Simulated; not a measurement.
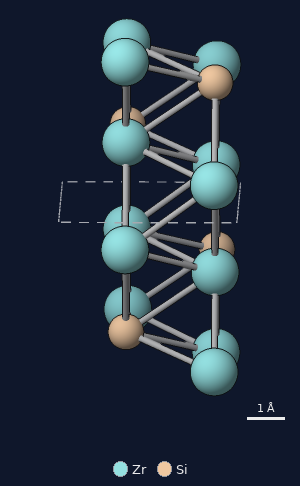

Energy scan for a crystal of Zr3Si (P6_3/mmc), in which the crystal is pulled apart rigidly along the normal of the (1 0 0) plane of the conventional cell, at a cut between a plane of Zr below and one of Zr above, 1.82 Å apart. One cut stands in each cell, which starts 10.6 Å high; nothing is relaxed, and the dashed outline marks the cut. The picture shows the perfect crystal around the cut (dashed). Style: ball-and-stick. Shown: the layers on both sides of the cut, from the side, nearly along the cut plane.

All numbers below come from an electronic-structure code, DFT r2SCAN, scalar-relativistic, plane waves, PAW. Settings: plane-wave cutoff 500 eV; k-point mesh 7 × 8 × 4; occupations gaussian; smearing width 0.15 eV; no spin polarisation. Energies (free energies at the smearing named) are counted from the relaxed crystal.

The input:
```yaml
crystal:
  lattice:
    - [3.0491657383, -5.2813099794, 0.0]
    - [0.0, 0.0, -4.9470163384]
    - [9.1474972148, 5.2813099794, 0.0]
  atoms:
    - { symbol: Zr, position: [1.0, 0.25, 0.1726160882] }
    - { symbol: Zr, position: [0.5, 0.25, 0.6726160882] }
    - { symbol: Zr, position: [0.2410758678, 0.25, 0.4136919559] }
    - { symbol: Zr, position: [0.7410758678, 0.25, 0.9136919559] }
    - { symbol: Zr, position: [0.7589241322, 0.25, 0.4136919559] }
    - { symbol: Zr, position: [0.2589241322, 0.25, 0.9136919559] }
    - { symbol: Zr, position: [0.5, 0.75, 0.3273839118] }
    - { symbol: Zr, position: [1.0, 0.75, 0.8273839118] }
    - { symbol: Zr, position: [0.2589241322, 0.75, 0.0863080441] }
    - { symbol: Zr, position: [0.7589241322, 0.75, 0.5863080441] }
    - { symbol: Zr, position: [0.7410758678, 0.75, 0.0863080441] }
    - { symbol: Zr, position: [0.2410758678, 0.75, 0.5863080441] }
    - { symbol: Si, position: [1.0, 0.75, 0.3333333333] }
    - { symbol: Si, position: [0.5, 0.75, 0.8333333333] }
    - { symbol: Si, position: [0.5, 0.25, 0.1666666667] }
    - { symbol: Si, position: [0.0, 0.25, 0.6666666667] }
basis:
  ecutwfc: 500
kpoints:
  mp_grid: { grid: [7, 8, 4] }
hamiltonian:
  xc: r2scan
scf:
  occupations: { method: gaussian, width: 0.15 }
output:
  forces: true
  stress: true
  eigenvalues: true
  write_density: true
  write_potential: true
  elf: true
  volumetric_format: npy
```

Run as
```bash
dft run input.yaml --threads 2 --pin off --max-ram 5120MiB --backend cpu --events-out ev --progress --plain --runs-dir out
```

**What energies does the calculation give (the opening: 0.00, 0.50, 1.00, 2.00, 3.00, 6.00 Å)?**

| opening (Å) | ΔE per area (J/m²) |
| --- | --- |
| 0.00 | 0.000 |
| 0.50 | 0.578 |
| 1.00 | 1.539 |
| 2.00 | 2.793 |
| 3.00 | 3.402 |
| 6.00 | 3.839 |

At the widest opening, 6.00 Å, the energy has risen by 3.839 J/m², and it is still rising, so the work of separation is somewhat larger. The steepest rise lies between 0.50 Å and 1.00 Å, with a mean traction of about 19 GPa.

The computed profile:

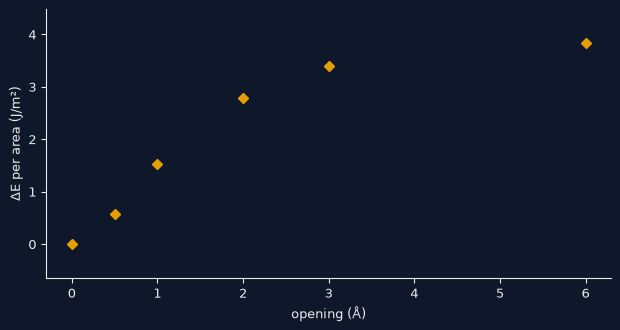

Cost: 6 of the runs behind this (r2SCAN single point; inputs of 16 atoms) took 81 s to 3.6 min of wall time each (median 2.2 min), on 2 threads of virtual AMD Turin (Zen 5). The hosts were shared, so the times are rough. The program was a development build.
